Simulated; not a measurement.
# Ti: a changed input and its effect

System: Ti (slab, 7 atoms in the cell).
Method of run 1: DFT r2SCAN, scalar-relativistic, plane waves, PAW, no spin polarisation.

The structure derives from an entry of the Crystallography Open Database. Text and figures count atoms from 1; the logs count them from 0 in places.

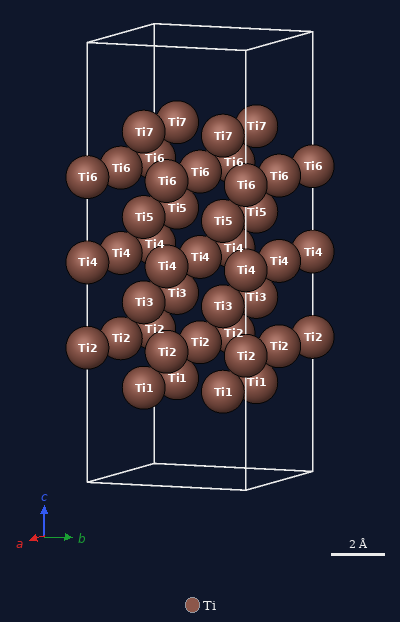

Fig. 1: The input geometry (spheres-only view of the 2 × 2 repeat of the cell, with the vacuum cut short, seen slightly off an axis; atoms are numbered from 1 in the order of the input).

The input, run 1:
```yaml
crystal:
  lattice:
    - [3.2517897444, 0.0, 0.0]
    - [0.0, 3.2517897444, 0.0]
    - [0.0, 0.0, 24.7553692333]
  atoms:
    - { symbol: Ti, position: [0.5, 0.5, 0.3029645783] }
    - { symbol: Ti, position: [0.0, 0.0, 0.3686430522] }
    - { symbol: Ti, position: [0.5, 0.5, 0.4343215261] }
    - { symbol: Ti, position: [0.0, 0.0, 0.5] }
    - { symbol: Ti, position: [0.5, 0.5, 0.5656784739] }
    - { symbol: Ti, position: [0.0, 0.0, 0.6313569478] }
    - { symbol: Ti, position: [0.5, 0.5, 0.6970354217] }
basis:
  ecutwfc: 500
kpoints:
  mp_grid: { grid: [11, 11, 1] }
hamiltonian:
  xc: r2scan
scf:
  occupations: { method: gaussian, width: 0.1 }
  n_extra_bands: 30
output:
  forces: true
  stress: true
  eigenvalues: true
efield:
  axis: 3
  dipole_correction: true
  ramp_width: 0.04
```

Launched with:
```bash
dft run input.yaml --threads 1 --pin off --max-ram 2560MiB --backend cpu --events-out ev --progress --plain --runs-dir out
```

Hardware: 1 thread of AMD EPYC (Zen 5), 64 GiB of memory available, shared host.

Output, shortened to warnings, some set-up lines, iterations and results (run 1):
```
Basis set: ecut = 500 eV, 6623 PW (Γ), exchange–correlation on 96×96×768 points (64 copies of the dense FFT grid, shifted against one another)
Symmetry: 8 space group operations
k-points: 21 of 121
Initial density: superposition of atomic densities (neutral atoms: chi_scale 0, normalization atom), corrected by the library's trained network
[...]
SCF iter   1: F=—  HF=-17527.426440 eV  |F-HF|=—  |Δ(HF+E_count)|=         —  Δρ=1.94e-2  dr2=9.42e0  dr2_τ=9.85e-2  ethr=1.77e-3  p=0.000 e·Å  D=1.44e-13 V/Å  ΔV_dip=-0.00 …
SCF iter   2: F=—  HF=-17527.395231 eV  |F-HF|=—  |Δ(HF+E_count)|=   3.12e-2  Δρ=1.03e-2  dr2=6.41e-1  dr2_τ=5.13e-2  ethr=1.77e-3  p=-0.000 e·Å  D=-8.46e-7 V/Å  ΔV_dip=0.00 …
SCF iter   3: F=—  HF=-17527.384826 eV  |F-HF|=—  |Δ(HF+E_count)|=   1.04e-2  Δρ=3.28e-3  dr2=9.20e-2  dr2_τ=1.57e-3  ethr=7.64e-4  p=0.000 e·Å  D=3.49e-6 V/Å  ΔV_dip=-0.00 …
SCF iter   4: F=—  HF=-17527.380920 eV  |F-HF|=—  |Δ(HF+E_count)|=   3.91e-3  Δρ=7.44e-4  dr2=2.50e-3  dr2_τ=5.31e-5  ethr=1.09e-4  p=0.000 e·Å  D=1.95e-6 V/Å  ΔV_dip=-0.00 …
SCF iter   5: F=—  HF=-17527.381104 eV  |F-HF|=—  |Δ(HF+E_count)|=   1.85e-4  Δρ=4.43e-4  dr2=7.80e-4  dr2_τ=3.74e-5  ethr=2.97e-6  p=0.000 e·Å  D=1.59e-6 V/Å  ΔV_dip=-0.00 …
SCF iter   6: F=—  HF=-17527.381090 eV  |F-HF|=—  |Δ(HF+E_count)|=   1.47e-5  Δρ=9.74e-5  dr2=2.93e-5  dr2_τ=7.62e-7  ethr=9.29e-7  p=0.000 e·Å  D=8.17e-7 V/Å  ΔV_dip=-0.00 …
SCF iter   7: F=—  HF=-17527.381250 eV  |F-HF|=—  |Δ(HF+E_count)|=   1.61e-4  Δρ=3.27e-5  dr2=7.74e-6  dr2_τ=1.32e-7  ethr=3.48e-8  p=0.000 e·Å  D=3.56e-7 V/Å  ΔV_dip=-0.00 …
SCF iter   8: F=—  HF=-17527.381252 eV  |F-HF|=—  |Δ(HF+E_count)|=   1.09e-6  Δρ=1.22e-5  dr2=1.20e-6  dr2_τ=9.12e-9  ethr=9.21e-9  p=0.000 e·Å  D=1.65e-7 V/Å  ΔV_dip=-0.00 …
SCF iter   9: F=—  HF=-17527.381252 eV  |F-HF|=—  |Δ(HF+E_count)|=   5.46e-8  Δρ=3.94e-6  dr2=1.32e-7  dr2_τ=3.52e-9  ethr=1.43e-9  p=0.000 e·Å  D=6.86e-8 V/Å  ΔV_dip=-0.00 …
SCF iter  10: F=-17527.381252 eV  HF=-17527.381252 eV  |F-HF|=2.80e-8  |Δ(HF+E_count)|=   5.45e-9  Δρ=2.14e-6  dr2=5.09e-8  dr2_τ=6.25e-10  ethr=1.19e-10  p=0.000 e·Å  …
SCF 1 converged in 10 iterations: F = -17527.381252 eV  dr2 = 5.09e-8
SCF converged after 10 iterations
Free energy (F): -17527.381252 eV
Harris-Foulkes:  -17527.381252 eV  (|F-HF|=2.80e-8)
Internal energy: -17527.303950 eV  (E = F + TS)
E sigma→0 (E₀):  -17527.342601 eV
Entropy (-TS):   -0.077302 eV (-11.043 meV/atom)
Fermi energy:    4.511301 eV
Dipole field:    D = 0.000000 V/Å  (p = 0.000000 e·Å, saw-weighted, corrected)
Work function:   Φ+ = 3.1844 eV   Φ− = 3.1844 eV
Levels:          The Fermi level and band energies are counted from a zero that moves with the ramp; work functions are not
--- Per-component energies (eV) ---
  E_band       = -1923.238766
  E_kinetic    = 1899.921442
  E_local      = -78997.476880  (includes V_loc(G=0)·N_el)
  E_nonlocal   = 55.153376
  E_hartree    = 38619.833791
  E_xc         = -644.887812
  E_vxc        = -922.309006  (∫ρ·V_xc dr)
  E_paw        = -7398.000233  (= ΣΔE_a)
  E_vpaw       = -1262.307586  (= ΣTr[D̂ρ^β])
  E_aug_tail   = 0.000640  (compensation charges beyond the density's cutoff)
  E_vtau       = 64.059543  (kinetic-family band-sum trace: ∫τ·v_τ [+ j·A + Jᵃ·Aᵃ] dr)
  E_efield     = 0.000000  (sawtooth field / dipole correction)
  E_vefield    = 0.000000  (∫n·V_field dr)
  E_ewald      = 28939.925927
  E_core_change = -1.774200  (= ΣΔE_core)
  E_smearing   = -0.077302  (= −TS)
  E_closure    = -0.000000  (closes the sum)
  Σ components = -17527.381252   (vs F -17527.381252, Δ=0.00e0)
--- Forces (eV/Å), atoms counted from 1 ---
  atom   1  Ti    -0.00000000     0.00000000     0.49183932
  atom   2  Ti    -0.00000000     0.00000000    -0.43997038
  atom   3  Ti    -0.00000000     0.00000000    -0.00142108
  atom   4  Ti     0.00000000     0.00000000     0.00000015
  atom   5  Ti     0.00000000     0.00000000     0.00142104
  atom   6  Ti     0.00000000     0.00000000     0.43997023
  atom   7  Ti     0.00000000     0.00000000    -0.49183925
  max |Σ_I F_I| component: 2.97e-8 eV/Å
--- Stress (GPa, compression-positive) ---
       -3.098645       0.000000       0.000000
        0.000000      -3.098645       0.000000
        0.000000       0.000000      -1.182953
  P = ⅓ Tr σ = -2.4601 GPa (-24.601 kbar)
```

The input of run 2 differs as follows (lines with − go, lines with + come):
```diff
-  mp_grid: { grid: [11, 11, 1] }
+  mp_grid: { grid: [5, 5, 1] }
-  n_extra_bands: 30
```

How does run 2 compare with run 1?

The free energy of run 2 is 7.9 meV per atom higher, which comes mainly from the change of mesh; a solver setting shouldn't move a converged energy. The largest force goes from 0.492 to 0.534 eV/Å. The work function goes from 3.18 to 3.24 eV. The SCF takes 11 iterations against 10. The irreducible k-points go from 21 to 6. On the same kind of shared host run 2 took about 0.35 times as long.

Output, shortened to warnings, some set-up lines, iterations and results (run 2):
```
Basis set: ecut = 500 eV, 6623 PW (Γ), exchange–correlation on 96×96×768 points (64 copies of the dense FFT grid, shifted against one another)
Symmetry: 8 space group operations
k-points: 6 of 25
Initial density: superposition of atomic densities (neutral atoms: chi_scale 0, normalization atom), corrected by the library's trained network
[...]
SCF iter   1: F=—  HF=-17527.362606 eV  |F-HF|=—  |Δ(HF+E_count)|=         —  Δρ=1.93e-2  dr2=1.02e1  dr2_τ=9.93e-2  ethr=1.77e-3  p=0.000 e·Å  D=1.44e-13 V/Å  ΔV_dip=-0.00 …
SCF iter   2: F=—  HF=-17527.302209 eV  |F-HF|=—  |Δ(HF+E_count)|=   6.04e-2  Δρ=9.10e-3  dr2=7.00e-1  dr2_τ=2.73e-2  ethr=1.77e-3  p=-0.000 e·Å  D=-3.76e-5 V/Å  ΔV_dip=0.00 …
SCF iter   3: F=—  HF=-17527.340032 eV  |F-HF|=—  |Δ(HF+E_count)|=   3.78e-2  Δρ=5.18e-3  dr2=1.64e-1  dr2_τ=5.81e-3  ethr=8.33e-4  p=-0.000 e·Å  D=-8.57e-6 V/Å  ΔV_dip=0.00 …
SCF iter   4: F=—  HF=-17527.324375 eV  |F-HF|=—  |Δ(HF+E_count)|=   1.57e-2  Δρ=1.02e-3  dr2=4.06e-3  dr2_τ=1.25e-4  ethr=1.95e-4  p=-0.000 e·Å  D=-1.01e-5 V/Å  ΔV_dip=0.00 …
SCF iter   5: F=—  HF=-17527.325586 eV  |F-HF|=—  |Δ(HF+E_count)|=   1.21e-3  Δρ=4.12e-4  dr2=4.81e-4  dr2_τ=1.14e-5  ethr=4.84e-6  p=-0.000 e·Å  D=-3.55e-6 V/Å  ΔV_dip=0.00 …
SCF iter   6: F=—  HF=-17527.325674 eV  |F-HF|=—  |Δ(HF+E_count)|=   8.84e-5  Δρ=1.40e-4  dr2=5.87e-5  dr2_τ=1.28e-6  ethr=5.73e-7  p=0.000 e·Å  D=9.60e-7 V/Å  ΔV_dip=-0.00 …
SCF iter   7: F=—  HF=-17527.325854 eV  |F-HF|=—  |Δ(HF+E_count)|=   1.79e-4  Δρ=5.11e-5  dr2=7.07e-6  dr2_τ=3.66e-7  ethr=6.98e-8  p=0.000 e·Å  D=9.50e-7 V/Å  ΔV_dip=-0.00 …
SCF iter   8: F=—  HF=-17527.325855 eV  |F-HF|=—  |Δ(HF+E_count)|=   1.32e-6  Δρ=2.03e-5  dr2=1.92e-6  dr2_τ=5.13e-8  ethr=8.42e-9  p=0.000 e·Å  D=5.76e-7 V/Å  ΔV_dip=-0.00 …
SCF iter   9: F=—  HF=-17527.325855 eV  |F-HF|=—  |Δ(HF+E_count)|=   3.69e-7  Δρ=8.80e-6  dr2=8.54e-7  dr2_τ=7.94e-9  ethr=2.29e-9  p=0.000 e·Å  D=3.06e-7 V/Å  ΔV_dip=-0.00 …
SCF iter  10: F=—  HF=-17527.325855 eV  |F-HF|=—  |Δ(HF+E_count)|=   1.06e-7  Δρ=4.71e-6  dr2=1.92e-7  dr2_τ=2.76e-9  ethr=1.02e-9  p=0.000 e·Å  D=1.17e-7 V/Å  ΔV_dip=-0.00 …
SCF iter  11: F=-17527.325855 eV  HF=-17527.325855 eV  |F-HF|=2.83e-8  |Δ(HF+E_count)|=   5.50e-9  Δρ=2.35e-6  dr2=3.76e-8  dr2_τ=2.77e-10  ethr=1.19e-10  p=0.000 e·Å  …
SCF 1 converged in 11 iterations: F = -17527.325855 eV  dr2 = 3.76e-8
SCF converged after 11 iterations
Free energy (F): -17527.325855 eV
Harris-Foulkes:  -17527.325855 eV  (|F-HF|=2.83e-8)
Internal energy: -17527.224785 eV  (E = F + TS)
E sigma→0 (E₀):  -17527.275320 eV
Entropy (-TS):   -0.101071 eV (-14.439 meV/atom)
Fermi energy:    4.489742 eV
Dipole field:    D = 0.000001 V/Å  (p = 0.000001 e·Å, saw-weighted, corrected)
Work function:   Φ+ = 3.2423 eV   Φ− = 3.2424 eV
Levels:          The Fermi level and band energies are counted from a zero that moves with the ramp; work functions are not
--- Per-component energies (eV) ---
  E_band       = -1925.057112
  E_kinetic    = 1900.306659
  E_local      = -78996.302326  (includes V_loc(G=0)·N_el)
  E_nonlocal   = 55.519485
  E_hartree    = 38618.150586
  E_xc         = -644.833802
  E_vxc        = -922.318226  (∫ρ·V_xc dr)
  E_paw        = -7398.217754  (= ΣΔE_a)
  E_vpaw       = -1262.700173  (= ΣTr[D̂ρ^β])
  E_aug_tail   = 0.000640  (compensation charges beyond the density's cutoff)
  E_vtau       = 64.112189  (kinetic-family band-sum trace: ∫τ·v_τ [+ j·A + Jᵃ·Aᵃ] dr)
  E_efield     = 0.000000  (sawtooth field / dipole correction)
  E_vefield    = 0.000000  (∫n·V_field dr)
  E_ewald      = 28939.925927
  E_core_change = -1.774200  (= ΣΔE_core)
  E_smearing   = -0.101071  (= −TS)
  E_closure    = 0.000000  (closes the sum)
  Σ components = -17527.325855   (vs F -17527.325855, Δ=0.00e0)
--- Forces (eV/Å), atoms counted from 1 ---
  atom   1  Ti     0.00000000     0.00000000     0.53367774
  atom   2  Ti     0.00000000     0.00000000    -0.49248733
  atom   3  Ti     0.00000000     0.00000000     0.03723467
  atom   4  Ti    -0.00000000     0.00000000     0.00000036
  atom   5  Ti     0.00000000     0.00000000    -0.03723443
  atom   6  Ti     0.00000000     0.00000000     0.49248632
  atom   7  Ti    -0.00000000     0.00000000    -0.53367797
  max |Σ_I F_I| component: 6.25e-7 eV/Å
--- Stress (GPa, compression-positive) ---
       -3.148965       0.000000      -0.000000
        0.000000      -3.148965       0.000000
        0.000000       0.000000      -1.300525
  P = ⅓ Tr σ = -2.5328 GPa (-25.328 kbar)
```

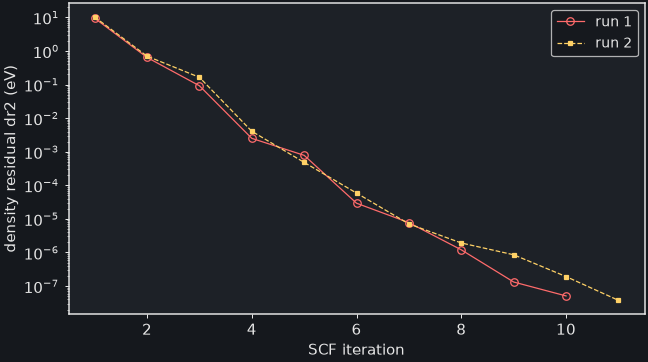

Fig. 2: Convergence of the two runs: density residual dr2 against the SCF iteration. Run 1 takes 10 iterations in all, and run 2 takes 11.

The two runs side by side:

| quantity | run 1 | run 2 |
| --- | --- | --- |
| outcome | converged | converged |
| free energy per atom (eV) | −2503.9116 | −2503.9037 |
| energy per atom, smearing taken to zero (eV) | −2503.9061 | −2503.8965 |
| gap on the mesh (eV) | 0.00 | 0.00 |
| work function (eV) | 3.18 | 3.24 |
| largest force (eV/Å) | 0.492 | 0.534 |
| SCF iterations | 10 | 11 |
| irreducible k-points | 21 | 6 |
| plane waves at Γ | 6623 | 6623 |
| wall time (shared host) | 21 s | 7.5 s |
